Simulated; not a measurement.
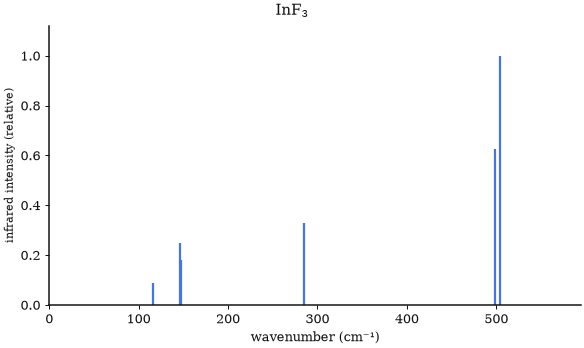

The figure shows the infrared spectrum of the zone-centre phonons for InF₃, space group R-3c (No. 167). The spectrum is scaled to its strongest line. These are zero-field (TO) frequencies; inactive modes don't show.

Structure:
```
In F
1.0
     2.70361    1.56093    4.82533
    -2.70361    1.56093    4.82533
     0.00000   -3.12186    4.82533
In F
2 6
Direct
  0.00000 0.00000 0.00000
  0.50000 0.50000 0.50000
  0.87201 0.62799 0.25000
  0.25000 0.87201 0.62799
  0.62799 0.25000 0.87201
  0.12799 0.37201 0.75000
  0.75000 0.12799 0.37201
  0.37201 0.75000 0.12799
```

Computed with an electronic-structure code: infrared-active and silent optical phonons at the zone centre of an insulator with atoms at rest in the given cell, intensity summed over the level, zero macroscopic field, imaginary frequencies are negative; PAW. Level: PBEsol, no spin polarisation.

| setting | value |
| --- | --- |
| wave cutoff | 420 eV |
| k mesh | 6×6×6 |
| occupations | fixed |
| pressure | 0 GPa |

Question: Which are the strongest infrared lines?

Answer: The strongest infrared line is at 504.4 cm⁻¹, followed by 498.9 (63 % of it), 285.5 (33 % of it) and 146.6 (25 % of it).

Timing: the PBEsol phonon run behind this needed 4.9 min on 2 threads of Arm Neoverse V2, with a peak memory of 2.4 GiB. The command was `dft run input.yaml --threads 2 --pin off --max-ram 7168MiB --backend cpu --events-out ev --progress --plain --runs-dir out`. The host was shared, and the program was a development build.
